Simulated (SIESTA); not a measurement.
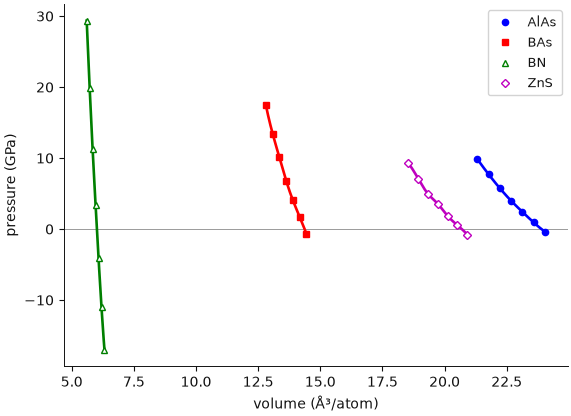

Plotted: pressure against volume, with one curve for each compound, for AlAs, BAs, BN and ZnS (all in space group F-43m (No. 216)).

Computed with SIESTA 5.4.2: DFT in numerical atomic orbitals with pseudopotentials, no spin polarisation; energies at scaled volumes of the given cell, shape and fractions fixed, counted from the fit's minimum, third-order Birch-Murnaghan fit. Level: PBE.

```tsv
setting	value
occupations	Fermi–Dirac
smearing width	0.05 eV
potentials	PseudoDojo 0.4 standard NC
```

Settings that differ: AlAs: k mesh 8×8×8; BAs: k mesh 10×10×10; BN: k mesh 13×13×13; ZnS: k mesh 9×9×9.

Give the values behind the plot as a table.

AlAs:
```
volume (Å³/atom)  pressure (GPa)
           21.31            9.87
           21.77            7.73
           22.22            5.76
           22.67            3.99
           23.13            2.43
           23.58            0.94
           24.04           -0.37
```

BAs:
```
volume (Å³/atom)  pressure (GPa)
           12.81           17.48
           13.08           13.46
           13.35           10.10
           13.63            6.82
           13.90            4.04
           14.17            1.73
           14.44           -0.73
```

BN:
```
volume (Å³/atom)  pressure (GPa)
          5.6017           29.37
          5.7209           19.91
          5.8401           11.24
          5.9593            3.38
          6.0785           -4.10
          6.1977          -11.04
          6.3168          -17.02
```

ZnS:
```
volume (Å³/atom)  pressure (GPa)
           18.54            9.26
           18.94            7.11
           19.33            4.96
           19.73            3.56
           20.12            1.86
           20.52            0.54
           20.91           -0.77
```

Keep in mind: short basis over semicore shells (ZnS); valence orbitals made in semicore potential (ZnS).

Timing: 4 timed runs behind this (PBE equation of state; inputs of 2 atoms) took 2 to 12 min of wall time each, on one thread of Arm Neoverse V1 or Arm Neoverse V2. The hosts were shared, so the times are rough.
